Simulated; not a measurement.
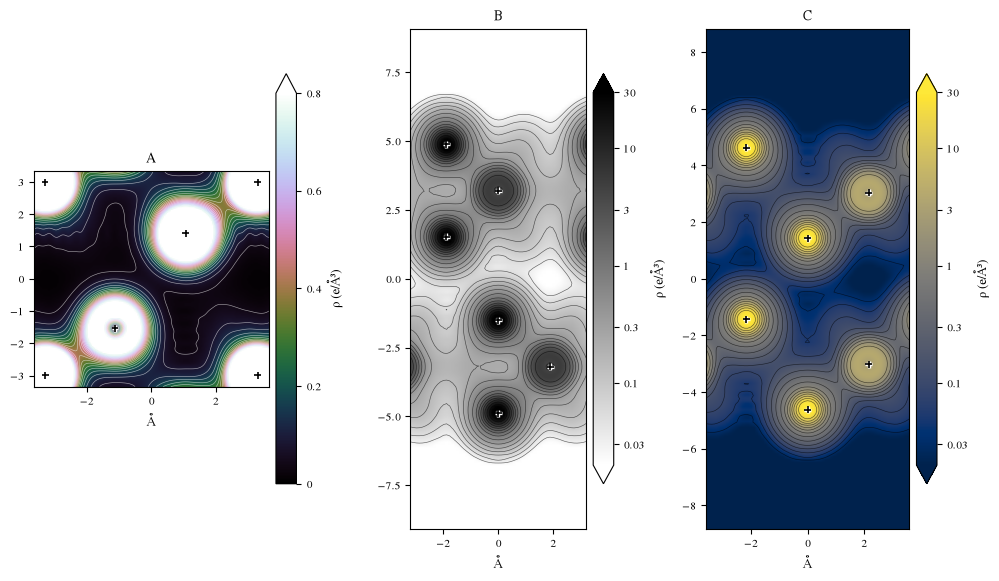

The valence charge density (pseudo) of 3 systems, each on a plane through atoms (crosses mark nuclei in the plane).

Method: DFT PBE+D3(BJ), scalar-relativistic, plane waves, PAW.

System 1: WSe₂ (slab), the (110) plane of the calculation cell, a cut from vacuum to vacuum. 

```
CELL_PARAMETERS angstrom
3.28424 0.00000 0.00000
-1.64212 2.84424 0.00000
0.00000 0.00000 45.49062
ATOMIC_POSITIONS crystal
Se 0.33333 0.66667 0.39265
W 0.66667 0.33333 0.42969
Se 0.33333 0.66667 0.46666
Se 0.00000 0.00000 0.53334
W 0.33333 0.66667 0.57034
Se 0.00000 0.00000 0.60737
```

System 2: ZrSe₂ (slab), the (110) plane of the calculation cell, a cut from vacuum to vacuum. 

```yaml
crystal:
  lattice:
    - [3.74575, 0.00000, 0.00000]
    - [-1.87288, 3.24392, 0.00000]
    - [0.00000, 0.00000, 44.46530]
  atoms:
    - { symbol: Se, position: [0.66667, 0.33333, 0.39597] }
    - { symbol: Zr, position: [0.00000, 0.00000, 0.43191] }
    - { symbol: Se, position: [0.33333, 0.66667, 0.46776] }
    - { symbol: Se, position: [0.66667, 0.33333, 0.53224] }
    - { symbol: Zr, position: [0.00000, 0.00000, 0.56809] }
    - { symbol: Se, position: [0.33333, 0.66667, 0.60403] }
```

System 3: Sn₅Se₈S₂, the (010) plane of the conventional cell. Space group Cm; a generated structure, not necessarily the stable one.

Q: Match each panel to its system.

A: Panel A is system 3, Sn₅Se₈S₂: the plane holds Sn, Se and S. Sn–S (2.61 Å): the density is about 0.41 e/Å³ at the midpoint. Panel B is system 1, WSe₂: the plane holds Se and W. W–Se (2.53 Å): the density is about 0.55 e/Å³ at the midpoint. Panel C is system 2, ZrSe₂: the plane holds Se and Zr. Zr–Se (2.69 Å): the density is about 0.39 e/Å³ at the midpoint.

Time and hardware: 3 timed runs behind this (inputs of 6 to 15 atoms) took 1.8 to 3.3 min of wall time each, on 2 to 4 threads of Intel Xeon at 2.7 GHz. Launch command of the longest: `dft run input.yaml --threads 2 --pin off --max-ram 5120MiB --backend cpu --events-out ev --progress --plain --runs-dir out`. The hosts were shared, and the program was a development build.
